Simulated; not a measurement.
## Mending a single-point calculation on MoS₂

System: MoS₂ (C2, 3 atoms in the cell, total charge +10).
Method of the first run: DFT, PBE, dispersion d3bj, plane waves, PAW, no spin polarisation.

The structure derives from a Materials Project entry. Some settings of this run were made unusual or wrong on purpose. Text and figures count atoms from 1; the logs count them from 0 in places.

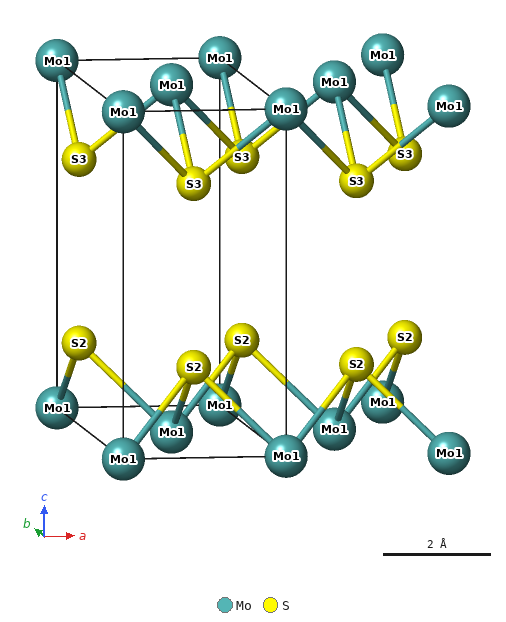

Fig. 1: The structure as given in the input (ball-and-stick view of the cell 2 times as large as that of the calculation, set on its symmetry axes, repeated 2 × 1 × 1, seen slightly off an axis; atoms are numbered from 1 in the order of the input).

**Input file, the first run**
```yaml
crystal:
  lattice:
    - [3.149723997, 0.0, 0.03937155]
    - [-1.5748619985, 2.7277409963, -0.019685775]
    - [0.0830942833, 0.0, 6.6475426602]
  atoms:
    - { symbol: Mo, position: [0.0, 0.0, 0.0] }
    - { symbol: S, position: [0.3333333333, 0.6666666667, 0.2356692374] }
    - { symbol: S, position: [0.3333333333, 0.6666666667, 0.7643307626] }
basis:
  ecutwfc: 420
kpoints:
  mp_grid: { grid: [12, 12, 4] }
hamiltonian:
  xc: pbe
  dispersion: d3bj
scf:
  occupations: { method: gaussian, width: 0.05 }
  max_iter: 80
output:
  forces: true
  eigenvalues: true
  stress: true
total_charge: 10
```

Command:
```bash
dft run input.yaml --threads 1 --pin off --max-ram 2560MiB --backend cpu --events-out ev --progress --plain --runs-dir out
```

Hardware: 1 thread of AMD EPYC (Zen 5), 32 GiB of memory available, shared host.

**Output, shortened to warnings, some set-up lines, iterations and results (the first run)**
```
Basis set: ecut = 420 eV, 1107 PW (Γ), exchange–correlation on 48×48×90 points (8 copies of the dense FFT grid, shifted against one another)
Symmetry: 2 space group operations
k-points: 164 of 576 (time reversal used)
Initial density: superposition of atomic densities (neutral atoms scaled as one to the charged cell's electrons: chi_scale 0, normalization atom), corrected by the library's trained network
[...]
SCF iter   1: F=—  HF=-7062.751508 eV  |F-HF|=—  |Δ(HF+E_count)|=         —  Δρ=8.03e-1  dr2=6.16e2  ethr=1.77e-3  ⟨swp⟩=18.4  Hψ=33589  notcnv=0
SCF iter   2: F=—  HF=-7372.681561 eV  |F-HF|=—  |Δ(HF+E_count)|=    3.10e2  Δρ=1.34e0  dr2=2.06e3  ethr=1.77e-3  ⟨swp⟩=14.2  Hψ=27766  notcnv=0  defer=179  recentre
SCF iter   3: F=—  HF=-6830.777742 eV  |F-HF|=—  |Δ(HF+E_count)|=    5.42e2  Δρ=1.56e-1  dr2=3.74e1  ethr=1.77e-3  ⟨swp⟩=16.5  Hψ=31242  notcnv=0  defer=199
SCF iter   4: F=—  HF=-6822.453597 eV  |F-HF|=—  |Δ(HF+E_count)|=    8.32e0  Δρ=1.24e-1  dr2=1.69e1  ethr=1.77e-3  ⟨swp⟩=9.7  Hψ=10237  notcnv=0  defer=124
SCF iter   5: F=—  HF=-6817.207468 eV  |F-HF|=—  |Δ(HF+E_count)|=    5.25e0  Δρ=8.92e-2  dr2=6.17e0  ethr=1.77e-3  ⟨swp⟩=10.4  Hψ=12119  notcnv=0  defer=75
[... 5 lines ...]
SCF iter  11: F=—  HF=-6815.563474 eV  |F-HF|=—  |Δ(HF+E_count)|=   1.81e-5  Δρ=2.65e-4  dr2=6.94e-5  ethr=8.89e-7  ⟨swp⟩=4.3  Hψ=4362  notcnv=0  defer=3
SCF iter  12: F=—  HF=-6815.563516 eV  |F-HF|=—  |Δ(HF+E_count)|=   4.19e-5  Δρ=8.54e-5  dr2=5.06e-6  ethr=4.34e-7  ⟨swp⟩=2.4  Hψ=2517  notcnv=0
SCF iter  13: F=—  HF=-6815.563515 eV  |F-HF|=—  |Δ(HF+E_count)|=   9.77e-7  Δρ=2.65e-5  dr2=3.04e-7  ethr=3.16e-8  ⟨swp⟩=3.3  Hψ=3802  notcnv=0
SCF iter  14: F=-6815.563515 eV  HF=-6815.563515 eV  |F-HF|=9.53e-9  |Δ(HF+E_count)|=   6.87e-8  Δρ=4.25e-6  dr2=1.25e-8  ethr=6.25e-10  ⟨swp⟩=17.4  Hψ=23884  notcnv=0
SCF 1 converged in 14 iterations: F = -6815.563515 eV  dr2 = 1.25e-8
SCF converged after 14 iterations
Free energy (F): -6815.563515 eV
Harris-Foulkes:  -6815.563515 eV  (|F-HF|=9.53e-9)
Internal energy: -6815.558553 eV  (E = F + TS)
E sigma→0 (E₀):  -6815.561034 eV
Entropy (-TS):   -0.004962 eV (-1.654 meV/atom)
Fermi energy:    0.346576 eV
--- Per-component energies (eV) ---
  E_band       = -366.151713
  E_kinetic    = 449.775600
  E_local      = -2089.313023  (includes V_loc(G=0)·N_el)
  E_nonlocal   = 163.570447
  E_hartree    = 749.474692
  E_xc         = -262.525605
  E_vxc        = -254.612899  (∫ρ·V_xc dr)
  E_paw        = -4383.861150  (= ΣΔE_a)
  E_vpaw       = -134.517954  (= ΣTr[D̂ρ^β])
  E_aug_tail   = 0.000032  (compensation charges beyond the density's cutoff)
  E_ewald      = -1441.486461
  E_disp       = -1.193086  (pairwise vdW)
  E_smearing   = -0.004962  (= −TS)
  E_closure    = -0.000000  (closes the sum)
  E_deformation_potential = 159.901340  (in the stress; not in F)
  Σ components = -6815.563515   (vs F -6815.563515, Δ=0.00e0)
--- Forces (eV/Å), atoms counted from 1 ---
  atom   1  Mo     0.00000000    -0.01354851     0.00000000
  atom   2  S     -0.65298034     0.00676837    37.85952879
  atom   3  S      0.65298034     0.00676837   -37.85952879
  max |Σ_I F_I| component: 1.18e-5 eV/Å
--- Stress (GPa, compression-positive) ---
       61.073417       0.000000       0.967103
        0.000000      61.220303       0.000000
        0.967092       0.000000     -71.677257
  P = ⅓ Tr σ = 16.8722 GPa (168.722 kbar)
```

**What went wrong, and how is the input to be mended?**

A setting was made wrong on purpose: a charge that the system can't hold (`total_charge`). So large a charge makes the cell unphysical, and its energy depends on the uniform background. The program still converged; that alone doesn't make its numbers results for the intended system.

A run of the same system that converges differs from this input as follows (lines with − go, lines with + come):
```diff
-  max_iter: 80
-total_charge: 10
```

**Output, shortened to warnings, some set-up lines, iterations and results (the second run)**
```
Basis set: ecut = 420 eV, 1107 PW (Γ), exchange–correlation on 48×48×90 points (8 copies of the dense FFT grid, shifted against one another)
Symmetry: 2 space group operations
k-points: 164 of 576 (time reversal used)
Initial density: superposition of atomic densities (neutral atoms: chi_scale 0, normalization atom), corrected by the library's trained network
[...]
SCF iter   1: F=—  HF=-6763.932806 eV  |F-HF|=—  |Δ(HF+E_count)|=         —  Δρ=5.39e-3  dr2=7.44e-3  ethr=1.77e-3  ⟨swp⟩=6.0  Hψ=15439  notcnv=0
SCF iter   2: F=—  HF=-6763.939504 eV  |F-HF|=—  |Δ(HF+E_count)|=   6.70e-3  Δρ=4.19e-3  dr2=1.94e-2  ethr=2.86e-5  ⟨swp⟩=2.2  Hψ=6243  notcnv=0
SCF iter   3: F=—  HF=-6763.938675 eV  |F-HF|=—  |Δ(HF+E_count)|=   8.29e-4  Δρ=2.75e-3  dr2=6.23e-3  ethr=2.86e-5  ⟨swp⟩=2.0  Hψ=4568  notcnv=0
SCF iter   4: F=—  HF=-6763.939248 eV  |F-HF|=—  |Δ(HF+E_count)|=   5.73e-4  Δρ=1.01e-3  dr2=6.88e-4  ethr=2.40e-5  ⟨swp⟩=1.0  Hψ=2791  notcnv=0
SCF iter   5: F=—  HF=-6763.939435 eV  |F-HF|=—  |Δ(HF+E_count)|=   1.87e-4  Δρ=2.05e-4  dr2=1.75e-5  ethr=2.65e-6  ⟨swp⟩=2.2  Hψ=3454  notcnv=0
SCF iter   6: F=—  HF=-6763.939437 eV  |F-HF|=—  |Δ(HF+E_count)|=   1.23e-6  Δρ=3.10e-5  dr2=5.12e-7  ethr=6.73e-8  ⟨swp⟩=2.1  Hψ=4135  notcnv=0
SCF iter   7: F=-6763.939437 eV  HF=-6763.939437 eV  |F-HF|=2.78e-8  |Δ(HF+E_count)|=   5.18e-7  Δρ=4.73e-6  dr2=4.61e-9  ethr=3.85e-10  ⟨swp⟩=7.0  Hψ=14078  notcnv=0
SCF 1 converged in 7 iterations: F = -6763.939437 eV  dr2 = 4.61e-9
SCF converged after 7 iterations
Free energy (F): -6763.939437 eV
Harris-Foulkes:  -6763.939437 eV  (|F-HF|=2.78e-8)
Internal energy: -6763.939437 eV  (E = F + TS)
E sigma→0 (E₀):  -6763.939437 eV
Fermi energy:    10.283157 eV
--- Per-component energies (eV) ---
  E_band       = -181.866158
  E_kinetic    = 656.948599
  E_local      = -2314.844021  (includes V_loc(G=0)·N_el)
  E_nonlocal   = 199.254979
  E_hartree    = 917.813795
  E_xc         = -378.843778
  E_vxc        = -405.441181  (∫ρ·V_xc dr)
  E_paw        = -4401.589506  (= ΣΔE_a)
  E_vpaw       = -153.411398  (= ΣTr[D̂ρ^β])
  E_aug_tail   = 0.000039  (compensation charges beyond the density's cutoff)
  E_ewald      = -1441.486461
  E_disp       = -1.193086  (pairwise vdW)
  E_smearing   = -0.000000  (= −TS)
  E_closure    = -0.000000  (closes the sum)
  Σ components = -6763.939437   (vs F -6763.939437, Δ=0.00e0)
--- Forces (eV/Å), atoms counted from 1 ---
  atom   1  Mo     0.00000000     0.02262366     0.00000000
  atom   2  S     -0.37214722    -0.01131194     0.02187879
  atom   3  S      0.37214722    -0.01131194    -0.02187879
  max |Σ_I F_I| component: 2.26e-7 eV/Å
--- Stress (GPa, compression-positive) ---
        0.119047       0.000000      -3.138310
        0.000000       0.052199       0.000000
       -3.138310       0.000000       0.133914
  P = ⅓ Tr σ = 0.1017 GPa (1.017 kbar)
```

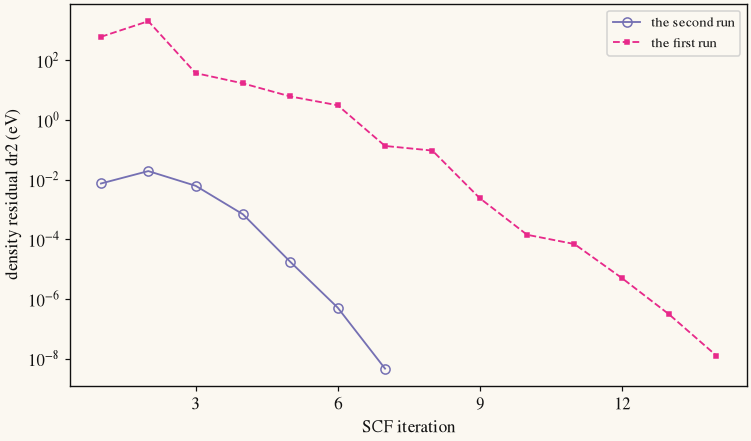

Fig. 2: Convergence of the two runs: density residual dr2 against the SCF iteration. The second run takes 7 iterations in all, and the first run takes 14.

**The two runs side by side**

| quantity | the first run | the second run |
| --- | --- | --- |
| outcome | converged | converged |
| free energy per atom (eV) | −2271.8545 | −2254.6465 |
| energy per atom, smearing taken to zero (eV) | −2271.8537 | −2254.6465 |
| gap on the mesh (eV) | 0.00 | 1.20 |
| pressure (GPa) | 16.87 | 0.10 |
| largest force (eV/Å) | 37.865 | 0.373 |
| SCF iterations | 14 | 7 |
| irreducible k-points | 164 | 164 |
| plane waves at Γ | 1107 | 1107 |
| wall time (shared host) | 10 s | 3.7 s |

The total energies belong to different systems, so their difference says nothing on which is more stable or more accurate. A gap of 1.20 eV opens on the mesh, where the first run has none. The pressure goes from 16.87 to 0.10 GPa. The largest force goes from 37.865 to 0.373 eV/Å. A charged cell is computed with a uniform neutralising background, so its energy and pressure depend on the cell and aren't those of a real crystal. The SCF takes 7 iterations against 14. On the same kind of shared host the second run took about 0.35 times as long.
